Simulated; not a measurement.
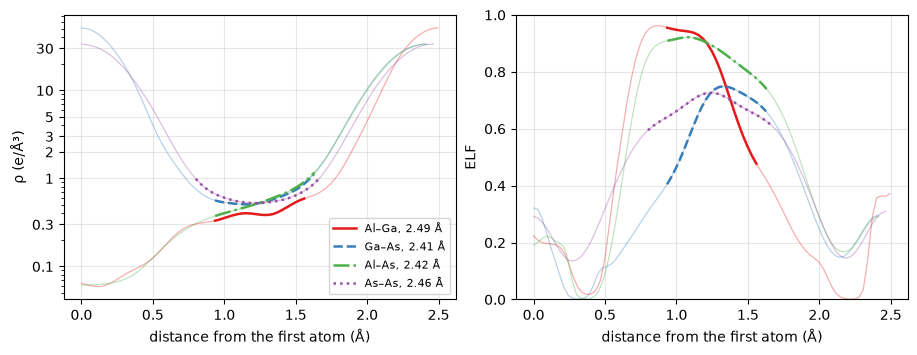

The picture shows: Al2Ga3As5 (interface cell). Valence electron density and ELF along straight lines between neighbouring atoms. Thin, pale parts lie inside the atomic spheres.

All numbers below come from DFT LDA, scalar-relativistic, plane waves, PAW.

In a PAW calculation such maps are meaningful between the atoms, not at the nuclei.

**What can be read from the curves?**

Al–Ga (2.49 Å): the density is about 0.39 e/Å³ at the midpoint; the ELF is about 0.85 at the midpoint.
Ga–As (2.41 Å): the density is about 0.51 e/Å³ at the midpoint; the ELF peaks at about 0.75 between the atoms.
Al–As (2.42 Å): ρ at the midpoint is about 0.5 e/Å³; the ELF peaks at about 0.90 between the atoms.
As–As (2.46 Å): ρ is about 0.52 e/Å³ halfway; the ELF peaks at about 0.75 between the atoms.

The LDA cell relaxation behind this (10 atoms in its input) took 8.8 min of wall time on 4 threads of Arm Neoverse V2, with a peak memory of 1 GiB. The host was shared with other jobs. The program was a development build.
